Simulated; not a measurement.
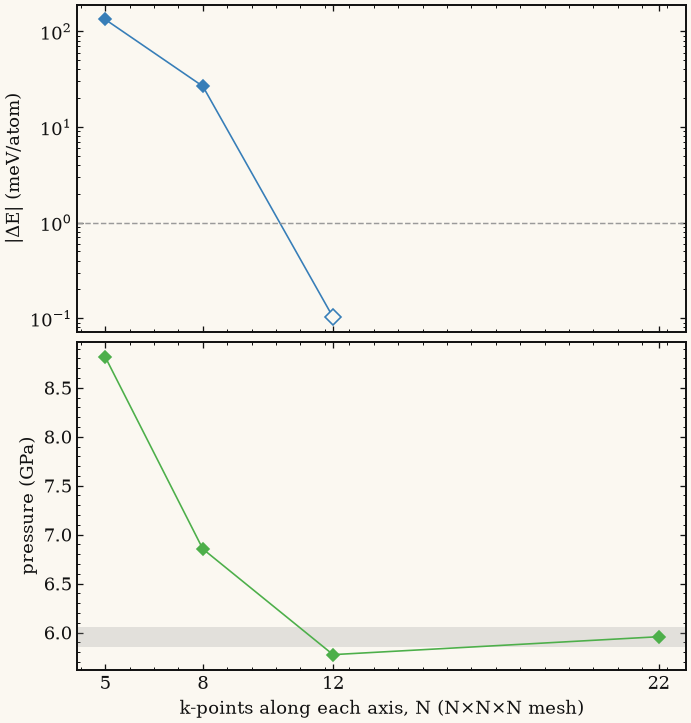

Convergence test: the k-point mesh is varied and all else is held.
- system: Rh (Fm-3m, 1 atom in the cell)
- method: unnamed code, DFT, PBE, PAW with the program's default frozen-core files, scalar-relativistic; cutoff 420 eV, Fermi–Dirac smearing of 0.08 eV
ΔE is the free energy less its value at the densest setting, 22×22×22.
Dashed lines or grey bands mark the tolerance: 1 meV/atom and 0.1 GPa.
On logarithmic panels, open markers lie below the reference value and filled ones above.

> What is enough for the free energy to 1 meV/atom?

The free energy is within 1 meV/atom of the densest setting's value from 12×12×12 on. That rests on a single mesh and may be a chance crossing. It is off by 130 meV/atom at 5×5×5 and 27 meV/atom at 8×8×8.

> And the pressure, to 0.1 GPa?

The pressure at the last setting but one, 12×12×12, is still more than 0.1 GPa from the densest setting's value, so the scan doesn't show it converged. It is 8.8 GPa at 5×5×5, 6.9 GPa at 8×8×8, 5.8 GPa at 12×12×12 and 6.0 GPa at 22×22×22.

Timing: 4 timed runs behind this needed 1.3 to 4.2 s of wall time each, on one thread (processor not recorded). The program was a development build.
